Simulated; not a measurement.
# What a change does: geometry relaxation on TiCo

System: TiCo (Pm-3m, 2 atoms in the cell).
Method of run 1: DFT, PBEsol, dispersion d3bjatm, plane waves, PAW, spin-polarised.

The structure derives from a Materials Project entry. Text and figures count atoms from 1; the logs count them from 0 in places.

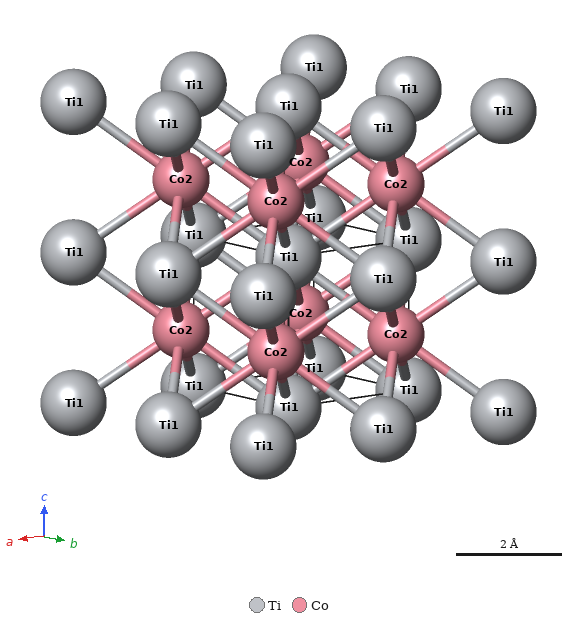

Figure 1. The starting structure (ball-and-stick view of the cell of the calculation, repeated 2 × 2 × 2, seen at an oblique angle; atoms are numbered from 1 in the order of the input). An atom can appear more than once, as a periodic image. Near neighbours in the periodic cell (some may lie outside the picture): Ti has 8 Co at 2.54 Å; Co has 8 Ti at 2.54 Å.

The input, run 1:
```yaml
crystal:
  lattice:
    - [2.9337615303, 0.0, 0.0]
    - [0.0, 2.9337615303, 0.0]
    - [0.0, 0.0, 2.9337615303]
  atoms:
    - { symbol: Ti, position: [0.0, 0.0, 0.0] }
    - { symbol: Co, position: [0.5, 0.5, 0.5], spin: 0.27 }
basis:
  ecutwfc: 420
kpoints:
  mp_grid: { grid: [14, 14, 14] }
hamiltonian:
  xc: pbesol
  dispersion: d3bjatm
scf:
  occupations: { method: gaussian, width: 0.1 }
output:
  forces: true
  eigenvalues: true
  stress: true
magnetization:
  spin_polarized: true
relax:
  adjacent_minimum: "off"
  f_tol: 0.005
  max_steps: 80
  cell: { stress_tol: 0.05 }
```

Command:
```bash
dft run input.yaml --threads 2 --pin off --max-ram 5120MiB --backend cpu --events-out ev --progress --plain --runs-dir out
```

Hardware: 2 threads of Intel Xeon (Granite Rapids), 32 GiB of memory available, shared host.

Output, shortened to warnings, some set-up lines, iterations and results (run 1):
```
Basis set: ecut = 420 eV, 485 PW (Γ), exchange–correlation on 40×40×40 points (8 copies of the dense FFT grid, shifted against one another)
Symmetry: 48 space group operations
k-points: 120 of 2744
Initial density: superposition of atomic densities (chi_scale 0.1, normalization cell)
[...]
SCF iter   1: F=—  HF=-7568.567484 eV  |F-HF|=—  |Δ(HF+E_count)|=         —  Δρ=6.81e-2 (↑4.90e-2 ↓6.81e-2)  dr2=2.14e0  dr2_m=2.95e-2  M=0.356 μB ∫|m|=0.364 μB  β_m=0.30  …
SCF iter   2: F=—  HF=-7567.730780 eV  |F-HF|=—  |Δ(HF+E_count)|=   8.37e-1  Δρ=2.77e-2 (↑2.77e-2 ↓2.74e-2)  dr2=8.16e-1  dr2_m=1.91e-2  M=0.355 μB ∫|m|=0.371 μB  β_m=0.34  …
SCF iter   3: F=—  HF=-7568.258911 eV  |F-HF|=—  |Δ(HF+E_count)|=   5.28e-1  Δρ=2.20e-2 (↑7.81e-3 ↓2.20e-2)  dr2=1.20e-1  dr2_m=1.72e-2  M=0.389 μB ∫|m|=0.406 μB  β_m=0.33  …
SCF iter   4: F=—  HF=-7568.519520 eV  |F-HF|=—  |Δ(HF+E_count)|=         —  Δρ=7.86e-2 (↑5.48e-2 ↓7.86e-2)  dr2=1.49e-1  dr2_m=1.02e0  M=0.891 μB ∫|m|=1.054 μB  β_m=1.00  …
SCF iter   5: F=—  HF=-7569.025744 eV  |F-HF|=—  |Δ(HF+E_count)|=   5.06e-1  Δρ=1.54e-1 (↑6.64e-2 ↓1.54e-1)  dr2=9.90e0  dr2_m=5.12e-1  M=0.401 μB ∫|m|=0.565 μB  β_m=0.33  …
[... 56 lines ...]
SCF iter  10: F=—  HF=-7568.698815 eV  |F-HF|=—  |Δ(HF+E_count)|=  4.58e-10  Δρ=1.17e-7 (↑1.17e-7 ↓6.76e-8)  dr2=5.65e-12  dr2_m=7.33e-13  M=0.541 μB ∫|m|=0.621 μB  β_m=0.95  …
SCF iter  11: F=—  HF=-7568.698815 eV  |F-HF|=—  |Δ(HF+E_count)|=  1.36e-11  Δρ=4.02e-8 (↑1.49e-8 ↓4.02e-8)  dr2=3.43e-13  dr2_m=1.10e-13  M=0.541 μB ∫|m|=0.621 μB  β_m=0.97  …
SCF iter  12: F=-7568.698815 eV  HF=-7568.698815 eV  |F-HF|=1.82e-12  |Δ(HF+E_count)|=  9.09e-13  Δρ=3.65e-8 (↑1.62e-8 ↓3.65e-8)  dr2=6.21e-13  dr2_m=3.72e-14  M=0.541 μB …
SCF 4 converged in 12 iterations: F = -7568.698815 eV  dr2 = 6.21e-13
relax step   4: F+E_penalty+E_count = -7568.69881549 eV  Δ(F+E_penalty+E_count) = +3.075e-4 eV  max|allowed force component| = 1.519e-29 eV/Å  Δτ_max = 0.0000 Å  P = +0.013 …
basis re-selected at this cell: Δ(F+E_penalty+E_count) = +3.075e-4 eV, ΔP = -0.021 GPa vs the last step (what re-selecting the basis moved, of the pressure what is left beyond the Pulay correction that the steps carried, after the strain that the cell walked since its last selection, with what the …
SCF converged after 12 iterations
Magnetization: 0.5414 μB (14.7707 up, 14.2293 down)
Absolute magnetization: 0.6256 μB (∫|ρ↑−ρ↓|, with the PAW one-centre terms)
Spin contamination: 0.0226 ħ² per cell (⟨S²⟩ above its minimum at these occupations)
Per-site moments (μB) at R_I (Å): [(0.0006971310695019795, 1.0394559787092867), (0.5665496815505117, 1.0394559787092867)]
Free energy (F): -7568.698815 eV
Harris-Foulkes:  -7568.698815 eV  (|F-HF|=1.82e-12)
Internal energy: -7568.687813 eV  (E = F + TS)
E sigma→0 (E₀):  -7568.693314 eV
Entropy (-TS):   -0.011002 eV (-5.501 meV/atom)
Fermi energy:    18.095666 eV
--- Per-component energies (eV) ---
  E_band       = -361.763138
  E_kinetic    = 734.205540
  E_local      = -3736.121972  (includes V_loc(G=0)·N_el)
  E_nonlocal   = 463.301404
  E_hartree    = 1583.406181
  E_xc         = -257.145062
  E_vxc        = -329.608741  (∫ρ·V_xc dr)
  E_paw        = -2506.141773  (= ΣΔE_a)
  E_vpaw       = -660.351857  (= ΣTr[D̂ρ^β])
  E_aug_tail   = 0.000168  (compensation charges beyond the density's cutoff)
  E_ewald      = -3849.525645
  E_disp       = -0.994459  (pairwise vdW)
  E_core_change = 0.327804  (= ΣΔE_core)
  E_smearing   = -0.011002  (= −TS)
  E_closure    = 0.000000  (closes the sum)
  Σ components = -7568.698815   (vs F -7568.698815, Δ=0.00e0)
--- Forces (eV/Å), atoms counted from 1 ---
  atom   1  Ti     0.00000000     0.00000000     0.00000000
  atom   2  Co    -0.00000000     0.00000000    -0.00000000
  max |Σ_I F_I| component: 2.85e-29 eV/Å
--- Stress (GPa, compression-positive) ---
        0.012576      -0.000000      -0.000000
       -0.000000       0.012576      -0.000000
        0.000000      -0.000000       0.012576
  P = ⅓ Tr σ = 0.0126 GPa (0.126 kbar)
--- Relaxed structure (3 steps of the walk, 3 accepted, 1 SCFs on fresh bases) ---
  F+E_penalty+E_count = -7568.69881549 eV   max|allowed force component| = 1.519e-29 eV/Å   (the final SCF, on the basis selected at the relaxed cell)
  cell:  # Å, volume = 24.6351 Å³
[...]
```

Run 2 used a changed input.

The two runs side by side:

| quantity | run 1 | run 2 |
| --- | --- | --- |
| outcome | converged | converged |
| free energy per atom (eV) | −3784.3494 | −3783.8586 |
| energy per atom, smearing taken to zero (eV) | −3784.3467 | −3783.8556 |
| gap on the mesh (eV) | 0.00 | 0.00 |
| net moment of the cell (μB) | 0.54 | 0.65 |
| absolute moment of the cell (μB) | 0.63 | 0.76 |
| pressure (GPa) | 0.01 | 0.01 |
| volume per atom (Å³) | 12.32 | 12.69 |
| largest force (eV/Å) | 0.000 | 0.000 |
| SCF iterations | 58 | 51 |
| irreducible k-points | 120 | 120 |
| wall time (shared host) | 12 s | 12 s |

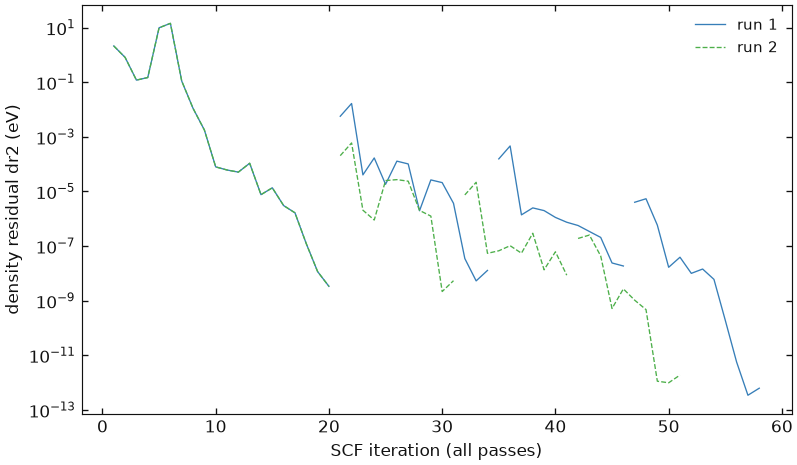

Figure 2. Convergence of the two runs: density residual dr2 against the SCF iteration. A break in a curve parts two SCF passes. Run 1 takes 58 iterations in all, and run 2 takes 51.

What was changed in the input?

The change (lines with − go, lines with + come):
```diff
-  dispersion: d3bjatm
+  populations: true
```

The total energies belong to different models, so their difference says nothing on which is more stable or more accurate. The net moment of the cell goes from 0.54 to 0.65 μB. The volume per atom goes from 12.32 to 12.69 Å³. The SCF takes 51 iterations over all geometry steps against 58.

Output, shortened to warnings, some set-up lines, iterations and results (run 2):
```
Basis set: ecut = 420 eV, 485 PW (Γ), exchange–correlation on 40×40×40 points (8 copies of the dense FFT grid, shifted against one another)
Symmetry: 48 space group operations
k-points: 120 of 2744
Initial density: superposition of atomic densities (chi_scale 0.1, normalization cell)
[...]
SCF iter   1: F=—  HF=-7567.594502 eV  |F-HF|=—  |Δ(HF+E_count)|=         —  Δρ=6.81e-2 (↑4.90e-2 ↓6.81e-2)  dr2=2.14e0  dr2_m=2.95e-2  M=0.356 μB ∫|m|=0.364 μB  β_m=0.30  …
SCF iter   2: F=—  HF=-7566.757798 eV  |F-HF|=—  |Δ(HF+E_count)|=   8.37e-1  Δρ=2.77e-2 (↑2.77e-2 ↓2.74e-2)  dr2=8.16e-1  dr2_m=1.91e-2  M=0.355 μB ∫|m|=0.371 μB  β_m=0.34  …
SCF iter   3: F=—  HF=-7567.285929 eV  |F-HF|=—  |Δ(HF+E_count)|=   5.28e-1  Δρ=2.20e-2 (↑7.81e-3 ↓2.20e-2)  dr2=1.20e-1  dr2_m=1.72e-2  M=0.389 μB ∫|m|=0.406 μB  β_m=0.33  …
SCF iter   4: F=—  HF=-7567.546538 eV  |F-HF|=—  |Δ(HF+E_count)|=         —  Δρ=7.86e-2 (↑5.48e-2 ↓7.86e-2)  dr2=1.49e-1  dr2_m=1.02e0  M=0.891 μB ∫|m|=1.054 μB  β_m=1.00  …
SCF iter   5: F=—  HF=-7568.052762 eV  |F-HF|=—  |Δ(HF+E_count)|=   5.06e-1  Δρ=1.54e-1 (↑6.64e-2 ↓1.54e-1)  dr2=9.90e0  dr2_m=5.12e-1  M=0.401 μB ∫|m|=0.565 μB  β_m=0.33  …
[... 49 lines ...]
SCF iter   8: F=—  HF=-7567.717146 eV  |F-HF|=—  |Δ(HF+E_count)|=   1.75e-9  Δρ=7.09e-7 (↑6.84e-7 ↓7.09e-7)  dr2=1.12e-12  dr2_m=1.13e-10  M=0.645 μB ∫|m|=0.750 μB  β_m=0.92  …
SCF iter   9: F=—  HF=-7567.717146 eV  |F-HF|=—  |Δ(HF+E_count)|=  1.00e-11  Δρ=1.90e-7 (↑1.90e-7 ↓1.19e-7)  dr2=9.81e-13  dr2_m=5.52e-12  M=0.645 μB ∫|m|=0.750 μB  β_m=0.96  …
SCF iter  10: F=-7567.717146 eV  HF=-7567.717146 eV  |F-HF|=9.09e-13  |Δ(HF+E_count)|=  9.09e-13  Δρ=7.23e-8 (↑1.88e-8 ↓7.23e-8)  dr2=1.88e-12  dr2_m=1.76e-13  M=0.645 μB …
SCF 4 converged in 10 iterations: F = -7567.717146 eV  dr2 = 1.88e-12
relax step   4: F+E_penalty+E_count = -7567.71714595 eV  Δ(F+E_penalty+E_count) = -6.876e-5 eV  max|allowed force component| = 5.555e-30 eV/Å  Δτ_max = 0.0000 Å  P = +0.008 …
basis re-selected at this cell: Δ(F+E_penalty+E_count) = -6.876e-5 eV, ΔP = +0.006 GPa vs the last step (what re-selecting the basis moved, of the pressure what is left beyond the Pulay correction that the steps carried, after the strain that the cell walked since its last selection, with what the …
SCF converged after 10 iterations
Magnetization: 0.6453 μB (14.8227 up, 14.1773 down)
Absolute magnetization: 0.7564 μB (∫|ρ↑−ρ↓|, with the PAW one-centre terms)
Spin contamination: 0.0324 ħ² per cell (⟨S²⟩ above its minimum at these occupations)
Per-site moments (μB) at R_I (Å): [(-0.004623162823336181, 1.0497377997232626), (0.6839353918299035, 1.0497377997232626)]
Free energy (F): -7567.717146 eV
Harris-Foulkes:  -7567.717146 eV  (|F-HF|=9.09e-13)
Internal energy: -7567.705346 eV  (E = F + TS)
E sigma→0 (E₀):  -7567.711246 eV
Entropy (-TS):   -0.011800 eV (-5.900 meV/atom)
Fermi energy:    17.480899 eV
--- Per-component energies (eV) ---
  E_band       = -378.946759
  E_kinetic    = 732.127090
  E_local      = -3792.562480  (includes V_loc(G=0)·N_el)
  E_nonlocal   = 463.100427
  E_hartree    = 1603.296412
  E_xc         = -256.489511
  E_vxc        = -328.731437  (∫ρ·V_xc dr)
  E_paw        = -2505.684404  (= ΣΔE_a)
  E_vpaw       = -659.473289  (= ΣTr[D̂ρ^β])
  E_aug_tail   = 0.000181  (compensation charges beyond the density's cutoff)
  E_ewald      = -3811.820864
  E_core_change = 0.327804  (= ΣΔE_core)
  E_smearing   = -0.011800  (= −TS)
  E_closure    = -0.000000  (closes the sum)
  Σ components = -7567.717146   (vs F -7567.717146, Δ=0.00e0)
--- Forces (eV/Å), atoms counted from 1 ---
  atom   1  Ti    -0.00000000     0.00000000    -0.00000000
  atom   2  Co     0.00000000     0.00000000     0.00000000
  max |Σ_I F_I| component: 9.93e-30 eV/Å
--- Stress (GPa, compression-positive) ---
        0.007936       0.000000       0.000000
        0.000000       0.007936       0.000000
        0.000000       0.000000       0.007936
  P = ⅓ Tr σ = 0.0079 GPa (0.079 kbar)
--- Relaxed structure (3 steps of the walk, 3 accepted, 1 SCFs on fresh bases) ---
  F+E_penalty+E_count = -7567.71714595 eV   max|allowed force component| = 5.555e-30 eV/Å   (the final SCF, on the basis selected at the relaxed cell)
  cell:  # Å, volume = 25.3734 Å³
    - [2.9385037636303086, 8.024708101613481e-36, 1.6049416203226965e-35]
[...]
```
